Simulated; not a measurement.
# Run report: ZnSe, geometry relaxation (part 1 of 2)

ZnSe (F-43m, 2 atoms in the cell), computed with DFT, PBE, plane waves, PAW, no spin polarisation.

The structure derives from an entry of the Crystallography Open Database.

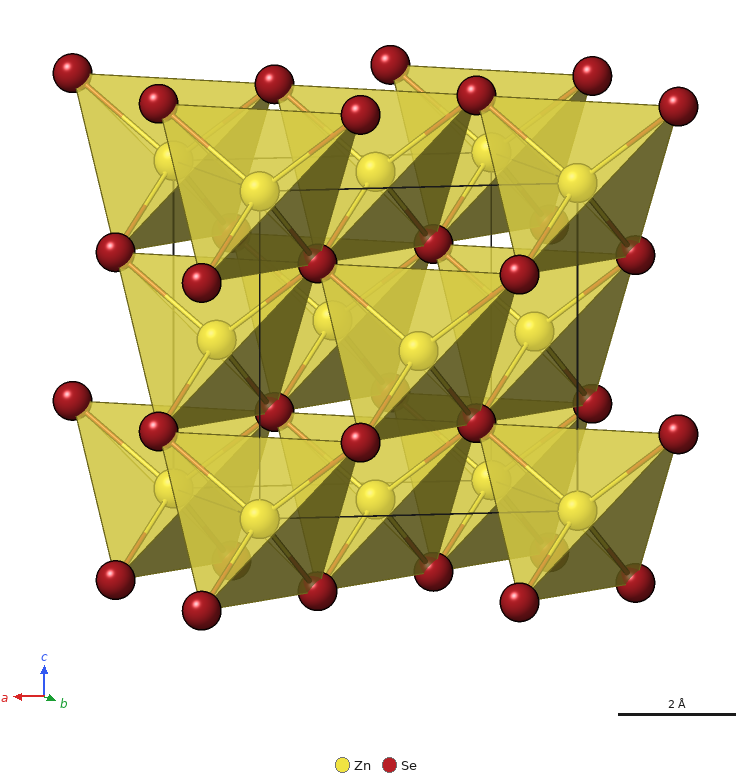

The structure as given in the input (polyhedral view of the cell 4 times as large as that of the calculation, set on its symmetry axes, seen at an oblique angle; polyhedra are completed across the faces of the cell).

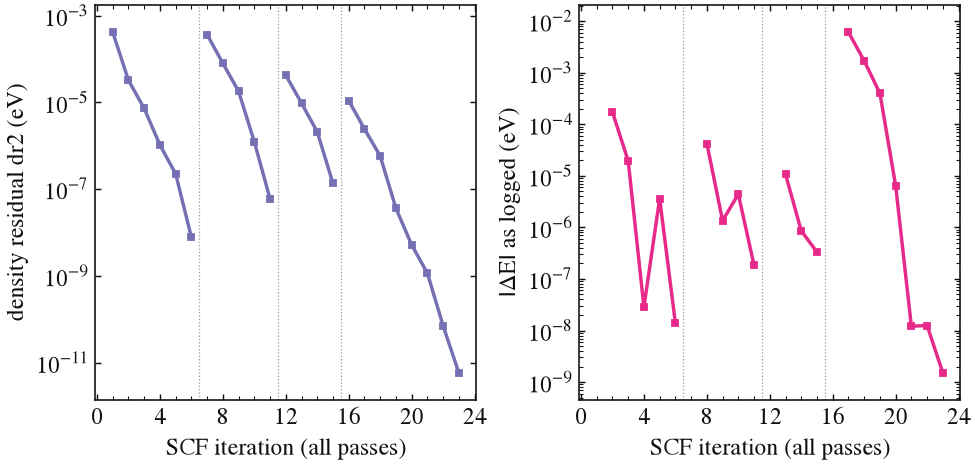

Convergence of the self-consistent field: density residual dr2 and size of the energy change against the SCF iteration. The dotted lines part the SCF passes of the relaxation: geometry steps, rejected trials and re-solves on a re-selected basis. The passes take 6, 5, 4 and 8 iterations.

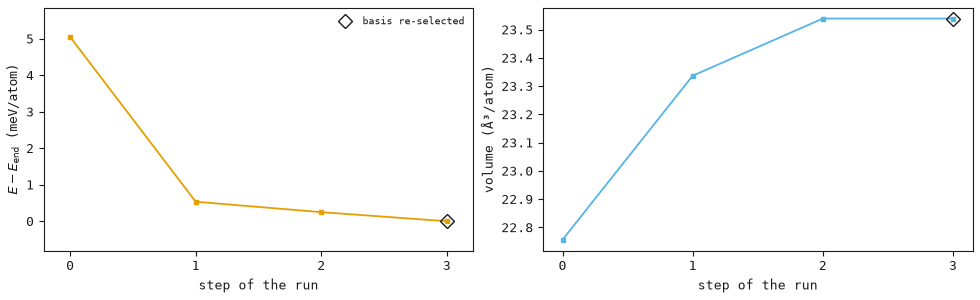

Progress of the relaxation, step by step (the first geometry is step 0 here and step 1 in the log).

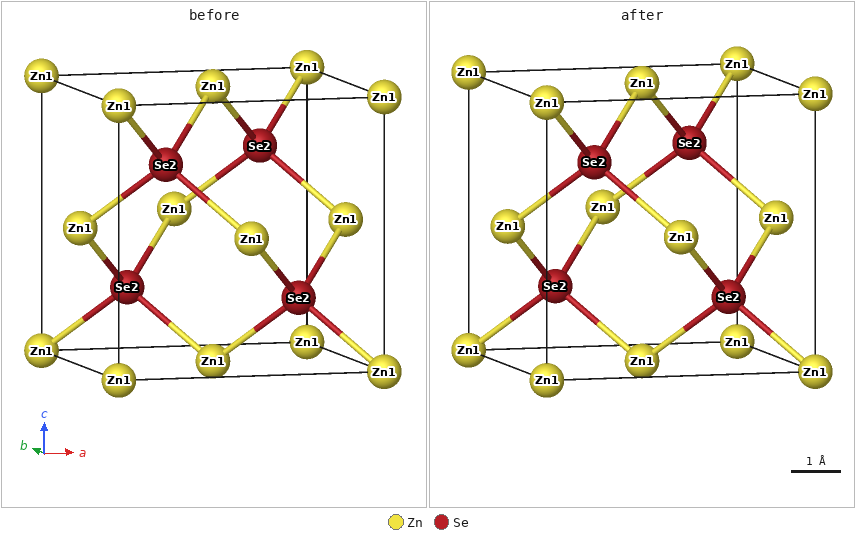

Before (left) and after (right) the relaxation, at one scale (ball-and-stick view of the cell 4 times as large as that of the calculation, set on its symmetry axes, seen slightly off an axis). Over 2 geometry steps the energy falls by 4.8 meV per atom. All forces vanish by symmetry, so only the cell relaxes. The pressure goes from 2.10 to 0.03 GPa. The atoms keep their places relative to the cell (all moves are under 0.005 Å). The volume changes by +3.4 %, with a = b = c 5.668 → 5.732 Å (+1.1 %). Among the contacts that change: Zn1–Se2 2.454 → 2.482 Å. The space group stays F-43m (No. 216). A last SCF at the same geometry on a re-selected plane-wave basis shifts the energy by −0.2 meV per atom. (Atoms are counted from 1 in the order of the input.)

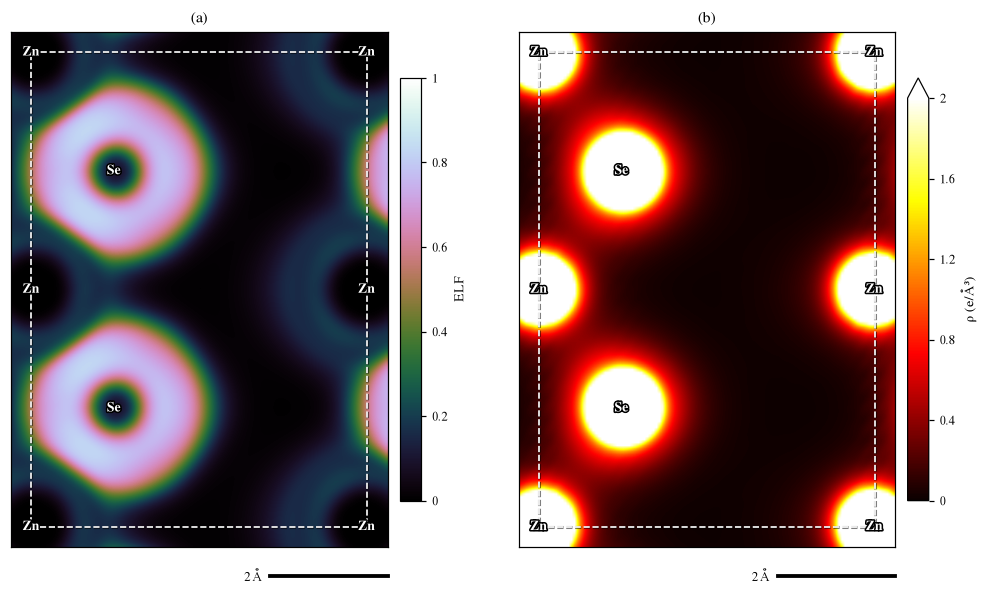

(a) ELF; (b) valence charge density (pseudo) on the (110) plane of the conventional cell. The plane passes through Zn and Se nuclei. Zn–Se (2.48 Å): ρ is about 0.44 e/Å³ halfway; the ELF is about 0.60 at the midpoint. Away from the nuclei the density in this plane falls to 0.01 e/Å³ at its lowest. The plotted fields are those of the smooth pseudo-waves, so they aren't physical inside the PAW spheres.

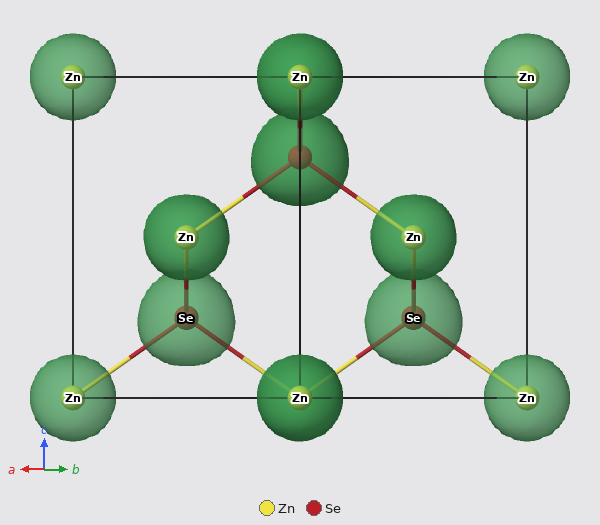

Isosurface of the valence electron density at 0.8 e/Å³ (green), seen along [110]. Sticks mark near contacts. The outline is the cell set on symmetry axes. At this value the density breaks into separate islands; it holds about 75 % of the electrons treated as valence. It is pinched off along the Zn–Se (2.48 Å) contacts. On the grid the lowest density along these lines, outside the cores, is 0.41 e/Å³ (Zn–Se, 2.48 Å).

These pictures come from the run below.

## The input
```yaml
crystal:
  lattice:
    - [0.0, 2.8338, 2.8338]
    - [2.8338, 0.0, 2.8338]
    - [2.8338, 2.8338, 0.0]
  atoms:
    - { symbol: Zn, position: [0.0, 0.0, 0.0] }
    - { symbol: Se, position: [0.25, 0.25, 0.25] }
kpoints:
  mp_grid: { grid: [8, 8, 8] }
hamiltonian:
  xc: pbe
scf:
  occupations: { method: fermi_dirac, width: 0.02 }
relax:
  f_tol: 0.005
  cell: {}
output:
  write_density: true
  write_potential: true
  elf: true
  volumetric_format: npy
```

Command:
```bash
dft run input.yaml --threads 2 --pin off --max-ram 2211MiB --backend cpu --events-out ev --progress --plain --runs-dir out
```

## Output
```
Engine: dft, aarch64-unknown-linux-gnu
Pseudopotentials: kind: paw
Pseudopotential: Zn, paw, valence charge 12, recommended cutoff 420 eV (normal), Zn.paw
Pseudopotential: Se, paw, valence charge 16, recommended cutoff 420 eV (normal), Se.paw
Functional definition: PBE
  parameter kappa = 0.804
  parameter beta = 0.06672455060314922
  exchange = pbe_x(kappa = kappa, mu = beta*pi^2/3)
  correlation = pbe_c(beta = beta)
Crystal: 2 atoms, lattice volume = 45.513 Å³
Basis set: ecut = 420 eV, 893 PW (Γ), exchange–correlation on 54×54×54 points (8 copies of the dense FFT grid, shifted against one another)
Bands: 18, of which v1, the nominal top of the filled ones, is band 14 counted from 1 (13 counted from 0)
Symmetry: 24 space group operations
Space group: F-43m (ITA 216), of the structure as read, at distance tolerance 3.6e-5 Å
k-points: 29 of 512 (time reversal used)
Non-local potential: Zn, projectors of the file, l = 0: 2, l = 1: 2, l = 2: 3, l = 3: 1
Non-local potential: Se, projectors of the file, l = 0: 2, l = 1: 2, l = 2: 3, l = 3: 1
PAW form: soft (Blöchl's): semilocal exchange-correlation on the pseudo side does not see the compensation charge
PAW one-centre angular grid: Zn, 590 points (default); XC on 64 Gauss nodes
PAW one-centre angular grid: Se, 590 points (default); XC on 64 Gauss nodes
Initial density: superposition of atomic densities (neutral atoms: chi_scale 0, normalization atom), corrected by the library's trained network
Initial wavefunctions: pseudopotential atomic-orbital guess
Functional: x = pbe(κ = 0.804, μ = 0.2195149727645171), c = pbe(β = 0.06672455060314922)
SCF iter   1: F=—  HF=-8789.526412 eV  |F-HF|=—  |Δ(HF+E_count)|=         —  Δρ=7.91e-4  dr2=4.16e-4  ethr=1.77e-3  ⟨swp⟩=5.9  Hψ=2663  notcnv=0
preconditioner: auto → none  [insulator: Δε(μ)=1.281 eV  Ē_g=11.918 eV  σ=0.020 eV  W_gap=1.00  n_scr=14 (ndim 8)  ℏωp=23.4 eV  f_vac=0.121  D(μ)=0.00/eV (n_scr^D=0)  ε∞_Penn≈4.8]
SCF iter   2: F=—  HF=-8789.526240 eV  |F-HF|=—  |Δ(HF+E_count)|=   1.72e-4  Δρ=3.62e-4  dr2=3.23e-5  ethr=1.49e-6  ⟨swp⟩=2.1  Hψ=1249  notcnv=0
SCF iter   3: F=—  HF=-8789.526260 eV  |F-HF|=—  |Δ(HF+E_count)|=   1.95e-5  Δρ=1.73e-4  dr2=7.26e-6  ethr=1.15e-7  ⟨swp⟩=2.0  Hψ=837  notcnv=0
SCF iter   4: F=—  HF=-8789.526260 eV  |F-HF|=—  |Δ(HF+E_count)|=   2.85e-8  Δρ=7.74e-5  dr2=1.04e-6  ethr=2.59e-8  ⟨swp⟩=2.0  Hψ=754  notcnv=0
SCF iter   5: F=—  HF=-8789.526263 eV  |F-HF|=—  |Δ(HF+E_count)|=   3.61e-6  Δρ=1.79e-5  dr2=2.25e-7  ethr=3.72e-9  ⟨swp⟩=2.0  Hψ=928  notcnv=0
SCF iter   6: F=-8789.526263 eV  HF=-8789.526263 eV  |F-HF|=4.67e-9  |Δ(HF+E_count)|=   1.39e-8  Δρ=4.34e-6  dr2=7.74e-9  ethr=3.57e-10  ⟨swp⟩=8.0  Hψ=3611  notcnv=0
SCF 1 converged in 6 iterations: F = -8789.526263 eV  dr2 = 7.74e-9
  greatest PAW one-centre occupation: 1.000 electrons in one spin orbital (limit 2), on the Se atom at site 1 (counted from 0), in its partial waves of l = 2
relax step   1: F+E_penalty+E_count = -8789.52626344 eV  Δ(F+E_penalty+E_count) = +0.000e0 eV  max|allowed force component| = 1.480e-16 eV/Å  Δτ_max = 0.0000 Å  P = +2.104 GPa  Ω = 45.513 Å³  (6 SCF iters, dr2 threshold 1.00e-7 eV, accepted)
Crystal: 2 atoms, lattice volume = 46.674 Å³
Basis set: ecut = 420 eV, 941 PW (Γ), exchange–correlation on 54×54×54 points (8 copies of the dense FFT grid, shifted against one another)
Initial density: handed on by an earlier stage of this run
Initial wavefunctions: those handed on with the density
iter 1 solved again at ethr=1.25e-6 eV; its pass at ethr=3.10e-3 eV (dr2=3.51e-4 eV) is discarded
SCF iter   1: F=—  HF=-8789.535336 eV  |F-HF|=—  |Δ(HF+E_count)|=         —  Δρ=7.92e-4  dr2=3.65e-4  ethr=1.25e-6  ⟨swp⟩=2.1  Hψ=3251  notcnv=0
preconditioner: auto → none  [insulator: Δε(μ)=1.194 eV  Ē_g=11.781 eV  σ=0.020 eV  W_gap=1.00  n_scr=14 (ndim 8)  ℏωp=23.1 eV  f_vac=0.127  D(μ)=0.00/eV (n_scr^D=0)  ε∞_Penn≈4.8]
SCF iter   2: F=—  HF=-8789.535294 eV  |F-HF|=—  |Δ(HF+E_count)|=   4.23e-5  Δρ=5.37e-4  dr2=7.95e-5  ethr=1.25e-6  ⟨swp⟩=2.0  Hψ=782  notcnv=0
SCF iter   3: F=—  HF=-8789.535295 eV  |F-HF|=—  |Δ(HF+E_count)|=   1.35e-6  Δρ=1.85e-4  dr2=1.80e-5  ethr=2.84e-7  ⟨swp⟩=2.0  Hψ=754  notcnv=0
SCF iter   4: F=—  HF=-8789.535291 eV  |F-HF|=—  |Δ(HF+E_count)|=   4.43e-6  Δρ=7.15e-5  dr2=1.23e-6  ethr=6.42e-8  ⟨swp⟩=2.0  Hψ=763  notcnv=0
SCF iter   5: F=-8789.535291 eV  HF=-8789.535291 eV  |F-HF|=1.71e-8  |Δ(HF+E_count)|=   1.84e-7  Δρ=1.02e-5  dr2=5.95e-8  ethr=7.14e-10  ⟨swp⟩=8.8  Hψ=3897  notcnv=0
SCF 2 converged in 5 iterations: F = -8789.535291 eV  dr2 = 5.95e-8
relax step   2: F+E_penalty+E_count = -8789.53529076 eV  Δ(F+E_penalty+E_count) = -9.027e-3 eV  max|allowed force component| = 6.997e-17 eV/Å  Δτ_max = 0.0000 Å  P = +0.530 GPa  Ω = 46.674 Å³  energy of the carried Pulay correction = -3.847e-4 eV  (5 SCF iters, dr2 threshold 2.00e-7 eV, accepted)
Crystal: 2 atoms, lattice volume = 47.078 Å³
iter 1 solved again at ethr=1.81e-7 eV; its pass at ethr=3.10e-3 eV (dr2=5.07e-5 eV) is discarded
```

Timing: the PBE relaxation behind this (2 atoms in its input) took 9.3 s of wall time on 2 threads of Arm Neoverse N1. The host was shared, and the program was a development build.
